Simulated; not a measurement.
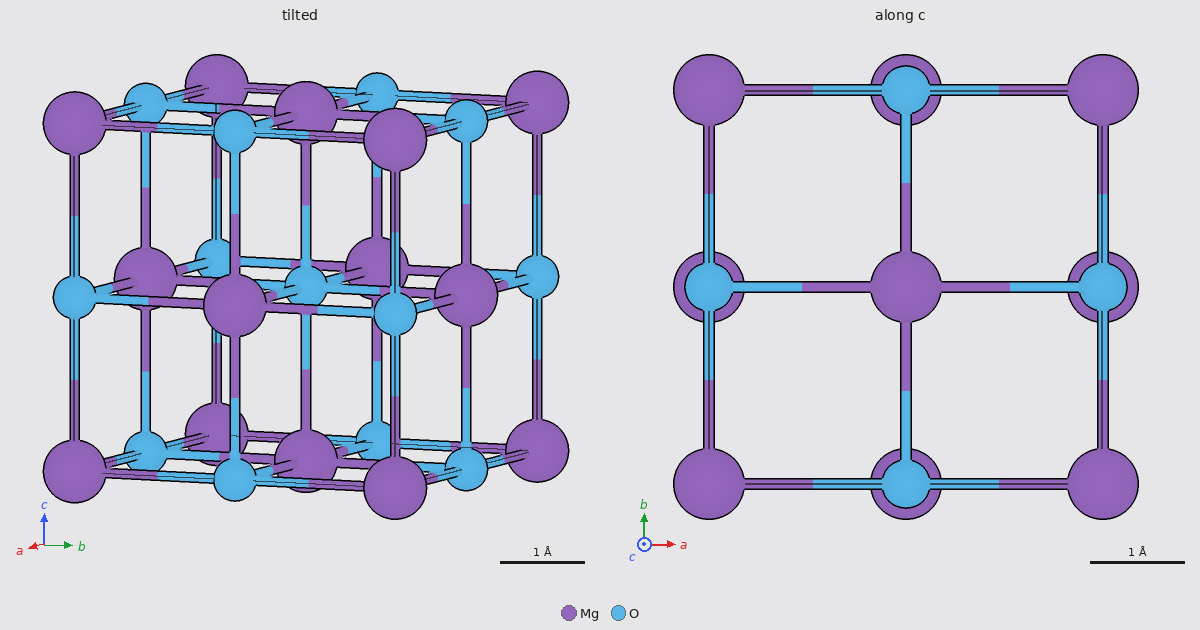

Ball-and-stick drawing of the structure, looking slightly off an axis and along the c axis. The lines enclose the conventional unit cell; boundary atoms appear with their images. Cell: a = 4.214 Å, b = 4.214 Å, c = 4.214 Å, α = 90.00°, β = 90.00°, γ = 90.00°.

Explain the picture.

Formula: MgO. It is face-centred cubic, space group Fm-3m (No. 225). Structure type: rock salt (NaCl type). The cell comprises 4 formula units: 4 Mg, 4 O. Each Mg atom is coordinated by six O in an octahedral arrangement at about 2.1 Å. O bonds to six Mg in an octahedral arrangement at about 2.1 Å. The bonds build a three-dimensional framework.

The structure was taken from a measured structure from the Crystallography Open Database. Earlier steps of the study may have refined or changed the cell and positions. An electronic-structure calculation with the program was run on it.

Timing: the PBEsol single point behind this (2 atoms in its input) took 76 s of wall time on one thread of Intel Xeon Platinum 8488C (Sapphire Rapids), with a peak memory of 0.89 GiB. The host was shared, and the program was a development build.
